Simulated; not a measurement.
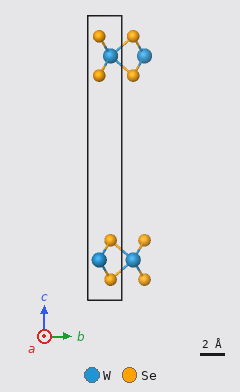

Starting structure of a crystal of WSe2 (set up in P-3m1). The picture is a ball-and-stick view of the cell of the calculation, repeated 1 × 2 × 1 with one cell outlined, seen along the a axis.

Computed with an electronic-structure code, DFT PBEsol, scalar-relativistic, plane waves, PAW.

Input file:
```yaml
crystal:
  lattice:
    - [3.317853269, 0.0, 0.0]
    - [-1.6589266345, 2.873345217, 0.0]
    - [0.0, 0.0, 24.06851927]
  atoms:
    - { symbol: W, position: [0.66666667, 0.33333333, 0.14153752] }
    - { symbol: W, position: [0.33333333, 0.66666667, 0.85846248] }
    - { symbol: Se, position: [0.33333333, 0.66666667, 0.21059449] }
    - { symbol: Se, position: [0.66666667, 0.33333333, 0.9275621] }
    - { symbol: Se, position: [0.33333333, 0.66666667, 0.0724379] }
    - { symbol: Se, position: [0.66666667, 0.33333333, 0.78940551] }
basis:
  ecutwfc: 420
kpoints:
  mp_grid: { grid: [12, 12, 2] }
hamiltonian:
  xc: pbesol
scf:
  occupations: { method: gaussian, width: 0.02 }
output:
  forces: true
  stress: true
  eigenvalues: true
relax:
  adjacent_minimum: "off"
  f_tol: 0.005
  max_steps: 80
  cell: { stress_tol: 0.05 }
```

Command:
```bash
dft run input.yaml --threads 4 --pin off --max-ram 9216MiB --backend cpu --events-out ev --progress --plain --runs-dir out
```

Predict the outcome.

Answer. After 3 accepted moves (5 points after the start) the energy has fallen by 7.0 meV per atom. Largest force component: 0.13 eV/Å at the start, 0.005 eV/Å at the end. Pressure: −1.52 GPa at the start and 0.02 GPa at the end. The line search rejected the trial step at point 1 of the run, counted from 0. The SCF was repeated once at an unchanged geometry on a basis and grid sized afresh for the cell, which shifted the energy by 0.1 meV per atom at most. The largest moves relative to the cell, 0.11 Å, are those of Se4 and Se5. Se4 goes along +c. Largest moves by element: Se 0.11 Å, W 0.09 Å. Cell: a = b 3.318 → 3.271 Å (−1.4 %), c 24.069 → 23.983 Å (−0.4 %). Volume −3.2 %. Near-neighbour distances that change, for instance: W1–Se3 2.536 → 2.522 Å. The space group stays P-3m1 (No. 164).

The end point in the same view:

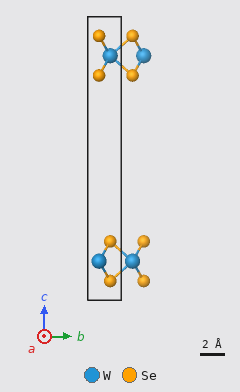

Time and hardware: a run of the PBEsol cell relaxation behind this (6 atoms in its input) took 42 s of wall time on 4 threads of Arm Neoverse V2, with a peak memory of 0.83 GiB. The host was shared, and the program was a development build.
